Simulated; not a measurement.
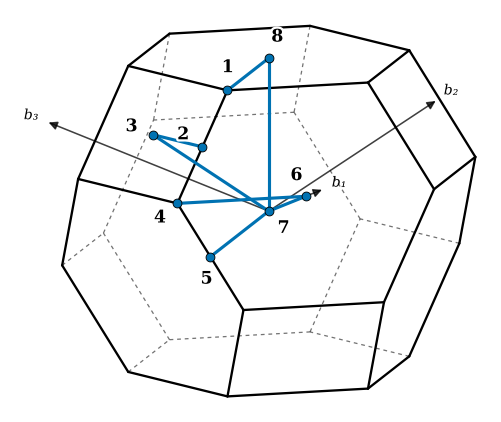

For GeTe, the geometry relaxed in a fixed cell with the program, DFT PBE, scalar-relativistic, plane waves, PAW: the first Brillouin zone of a rhombohedral lattice (hR; extended symbol hR1) is drawn with its special points numbered. Geometry calculated from the standardised cell; symmetry tolerance 0.002 Å.

a = 4.189 Å, b = 4.189 Å, c = 11.037 Å, α = 90.00°, β = 90.00°, γ = 120.00°.

Labels and path follow the convention of Hinuma et al. (2017), as computed by seekpath; the arrows show the directions of the reciprocal primitive vectors b₁, b₂, b₃, in which coordinates are given.

> Give the label and coordinates of each numbered point.

| no. | label | coordinates |
| --- | --- | --- |
| 1 | H₂ | (0.761, 0.239, 1/2) |
| 2 | S₂ | (0.631, 0, 0.369) |
| 3 | F | (1/2, 0, 1/2) |
| 4 | H₀ | (1/2, −0.239, 0.239) |
| 5 | S₀ | (0.369, −0.369, 0) |
| 6 | L | (1/2, 0, 0) |
| 7 | Γ | (0, 0, 0) |
| 8 | T | (1/2, 1/2, 1/2) |

The PBE relaxation behind this (2 atoms in its input) took 56 s of wall time on one thread of Arm Neoverse V2, with a peak memory of 0.5 GiB. The host was shared with other jobs. The program was a development build.
